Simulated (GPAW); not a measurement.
# Al (Aluminum) (Fm-3m) in GPAW: notebook, part 2 of 2

GPAW 26.7.0.

## Step 5: Equation of state, BLYP+D3

run.py

```python
from ase import Atoms
from ase.calculators.mixing import SumCalculator
from ase.eos import EquationOfState
from ase.io import Trajectory
from ase.units import GPa
from dftd3.ase import DFTD3
from gpaw import GPAW, PW, setup_paths

setup_paths.insert(0, '.')

atoms = Atoms(['Al'],
              cell=[[0.0, 2.024805, 2.024805],
                    [2.024805, 0.0, 2.024805],
                    [2.024805, 2.024805, 0.0]],
              scaled_positions=[[0.0, 0.0, 0.0]],
              pbc=True)

traj = Trajectory('eos.traj', 'w')
volumes, energies = [], []
for x in [0.94, 0.96, 0.98, 1.0, 1.02, 1.04, 1.06]:
    a = atoms.copy()
    a.set_cell(atoms.cell * x**(1 / 3), scale_atoms=True)
    calc = GPAW(mode=PW(600),
                xc='BLYP',
                kpts={'size': (11, 11, 11), 'gamma': True},
                occupations={'name': 'fermi-dirac', 'width': 0.05},
                nbands=7,
                convergence={'density': 1e-05, 'energy': 1e-05},
                eigensolver='davidson',
                maxiter=150,
                txt=f'eos-{x:.2f}.txt')
    a.calc = SumCalculator([calc, DFTD3(method='blyp', damping='d3zero')])
    energies.append(a.get_potential_energy())
    volumes.append(a.get_volume())
    p = -a.get_stress()[:3].mean() / GPa
    calc.write(f'eos-{x:.2f}.gpw')
    traj.write(a)
    print(f'{x:.2f} {volumes[-1]:10.4f} A^3 {energies[-1]:14.6f} eV {p:9.3f} GPa', flush=True)

v0, e0, B = EquationOfState(volumes, energies, eos='birchmurnaghan').fit()
print(f'V0 = {v0:.4f} A^3, E0 = {e0:.6f} eV, B0 = {B / GPa:.2f} GPa')
```

Potentials or basis: PAW data sets generated in the run's folder for this functional, pw.

On the command line:

```bash
$ gpaw-setup -f BLYP Al
$ OMP_NUM_THREADS=1 python run.py
```

Standard output:

```text
__  _  _
 | _ |_)|_||  |
 |__||  | ||/\| - 26.7.0

Input parameters:
  mode=PW(ecut=600.0),
  convergence={'density': 1e-05, 'energy': 1e-05},
  eigensolver=Davidson(niter=2),
  kpts=MonkhorstPack(size=(11, 11, 11), gamma=True),
  maxiter=150,
  nbands=7,
  occupations=Occupations(name='fermi-dirac', width=0.05),
  xc=XC(name='BLYP')

Diagonalizing LCAO Hamiltonian
Converting LCAO to pw mode

       Al

Atoms  # Å, Bohr magnetons
|   | symbol |        x |        y |        z |    initial magnetic moments |
|---|--------|----------|----------|----------|-----------------------------|
| 0 |     Al | 0.000000 | 0.000000 | 0.000000 | ( 0.0000,  0.0000,  0.0000) |

Unit cell  # Å
| periodic |        x |        y |        z |  lengths |    angles |
|----------|----------|----------|----------|----------|-----------|
|      yes | 0.000000 | 1.983471 | 1.983471 | 2.805051 | 60.000000 |
|      yes | 1.983471 | 0.000000 | 1.983471 | 2.805051 | 60.000000 |
[... 165 lines left out ...]
|iter:   2| |   -2.589411 | -2.90 | -1.02 |
|iter:   3| |   -2.602219 | -3.61 | -1.05 |
|iter:   4| |   -2.604438 | -4.38 | -1.54 |
|iter:   5| |   -2.604451 | -6.64 | -2.75 |
|iter:   6| |   -2.604454c| -6.95 | -3.15 |
|iter:   7| |   -2.604454c| -8.87c| -4.51 |
|iter:   8| |   -2.604454c| -9.15c| -4.88 |
|iter:   9| |   -2.604454c|-11.79c| -6.28c|

Converged in 9 steps
Energy contributions relative to reference atoms: (reference = -6607.531328)

Energy contributions:
  Kinetic:           6.656491
  Coulomb:          -4.152532
  Zero:             -0.000412
  External:          0.000000
  Xc:               -5.105951
  Entropy:          -0.004100
  Spinorbit:         0.000000
  ----------------------------
  Free energy:      -2.606504
  Extrapolated:     -2.604454

dipole moment: (-6.836526, -6.836526, -6.836526)  # |e|*Ang

Fermi level: 8.188
Eigenvalues  # (at kpt = [0.000, 0.000, 0.000])
| band index |      eig [eV] | occ [0-2] |
|------------|---------------|-----------|
|          0 |        -3.334 |     2.000 |
|          1 |        21.044 |     0.000 |
|          2 |        21.044 |     0.000 |
|          3 |        21.044 |     0.000 |
|          4 |        22.862 |     0.000 |
|          5 |        22.862 |     0.000 |
|          6 |        22.862 |     0.000 |

No gap
No difference between direct/indirect transitions

Stress tensor  # eV/Ang^3
|         x |         y |         z |
|-----------|-----------|-----------|
| -0.051904 |  0.000000 |  0.000000 |
|  0.000000 | -0.051904 | -0.000000 |
|  0.000000 | -0.000000 | -0.051904 |

# Writing to eos-0.94.gpw (mode='')
```

stdout:

```text
0.94    15.6066 A^3      -2.938069 eV     4.129 GPa
0.96    15.9386 A^3      -2.944735 eV     2.298 GPa
0.98    16.2707 A^3      -2.947822 eV     0.677 GPa
1.00    16.6027 A^3      -2.947723 eV    -0.754 GPa
1.02    16.9348 A^3      -2.944827 eV    -2.013 GPa
1.04    17.2668 A^3      -2.939463 eV    -3.114 GPa
1.06    17.5989 A^3      -2.931949 eV    -4.073 GPa
V0 = 16.4240 A^3, E0 = -2.948143 eV, B0 = 71.33 GPa
```

It took 17 s on 1 thread of AMD EPYC 9R45 (Zen 5), shared host; peak memory 0.17 GiB.

Results:

```yaml
Equilibrium_volume: 16.42 Å³/atom
Bulk_modulus: 71 GPa
Pressure_derivative_of_the_bulk_modulus: 5.3
```

Energy against volume, from the lowest point:
```tsv
volume (Å³/atom)	energy (meV/atom)
15.607	9.69
15.939	3.06
16.271	0.00
16.603	0.11
16.935	3.00
17.267	8.33
17.599	15.79
```

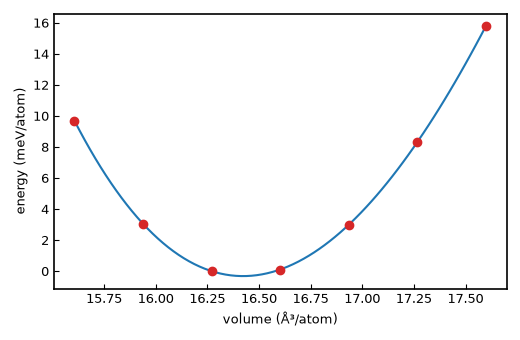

E(V) and its fit.

## Step 6: Band structure, PBE

run.py

```python
from ase.dft.bandgap import bandgap
from ase.io import write
from ase.spacegroup import crystal
from gpaw import GPAW

# Al 4a
atoms = crystal(['Al'],
                basis=[[0.0, 0.0, 0.0]],
                spacegroup=225, setting=1,  # Fm-3m
                cellpar=[4.04961, 4.04961, 4.04961, 90.0, 90.0, 90.0],
                primitive_cell=True)

calc = GPAW(mode='lcao',
            h=0.2,
            basis='szp(dzp)',
            xc='PBE',
            kpts={'size': (11, 11, 11), 'gamma': True},
            occupations={'name': 'fermi-dirac', 'width': 0.05},
            convergence={'density': 1e-05, 'energy': 1e-05},
            maxiter=150,
            txt='gpaw.txt')
atoms.calc = calc
energy = atoms.get_potential_energy()
forces = atoms.get_forces()
calc.write('gs.gpw')
write('result.traj', atoms)
print(f'Energy: {energy:.6f} eV')
print('Forces (eV/A):')
print(forces.round(4))
print('Fermi level:', round(calc.get_fermi_level(), 4), 'eV')
print(f'Gap: {bandgap(calc)[0]:.4f} eV, direct: {bandgap(calc, direct=True)[0]:.4f} eV')

path = atoms.cell.bandpath('GXWKGLUWLK,UX', npoints=60, eps=1e-4)
bs_calc = calc.fixed_density(kpts=path, symmetry='off', txt='bands.txt')
bs = bs_calc.band_structure()
bs.write('bs.json')
print(f'Gap on the path: {bandgap(bs_calc)[0]:.4f} eV')
```

Potentials or basis: GPAW PAW data sets (gpaw-data 1.2.1), lcao:szp(dzp).

On the command line:

```bash
$ OMP_NUM_THREADS=1 python run.py
```

It took 88 s on 1 thread of AMD EPYC 9R45 (Zen 5), shared host; peak memory 0.14 GiB.

The run converged, but some of its settings lie outside the range that counts as converged, so its numbers aren't taken as properties of the crystal.

Results:

| Property | Result |
| --- | --- |
| Free energy | -3.6237 eV |
| Band gap along the path | none (metal or under the smearing width) |

Caveat: the real-space grid adds noise to forces; the basis of atomic orbitals isn't converged, which shifts pressures, moduli and gaps.

## Step 7: Summary

| task | level | potentials or basis | eigensolver | band path | band points | V0 (Å³/atom) | B0 (GPa) |
| --- | --- | --- | --- | --- | --- | --- | --- |
| equation of state | PBE | GPAW PAW data sets (gpaw-data 1.2.1), pw | - | - | - | 16.54 | 79 |
| band structure | BLYP | PAW data sets generated in the run's folder for this functional, pw | davidson | GXWKGLUWLK,UX | 100 | - | - |
| equation of state | BLYP+D3 | PAW data sets generated in the run's folder for this functional, pw | davidson | - | - | 16.42 | 71 |

Alike in all rows: no spin polarisation; cell as given; k mesh 11 × 11 × 11; cutoff (eV) 600; smearing fermi-dirac 0.05 eV.

Absolute energies hang on the potentials; compare differences alone.

## Step 8: Comparison with measurements

Step 3. Measured bulk modulus of Al: 76.9 GPa (quoted in “The interpretation of polycrystalline coherent inelastic neutron scattering from aluminium”, 2013, pmc:3831299). This calculation gives 79 GPa (+3.1 %). The fit is for a static lattice scaled at fixed shape and fixed fractional positions. The cell as given is a measured one (16.60 Å³/atom); PBE puts the equilibrium volume -0.4 % from it, thermal expansion not counted.

Step 5. A measured bulk modulus of Al is 76.9 GPa (quoted in “The interpretation of polycrystalline coherent inelastic neutron scattering from aluminium”, 2013, pmc:3831299); the calculated 71 GPa misses it by -7.8 %. The fit is for a static lattice scaled at fixed shape and fixed fractional positions. The cell as given is a measured one (16.60 Å³/atom); BLYP+D3 puts the equilibrium volume -1.1 % from it, thermal expansion not counted.
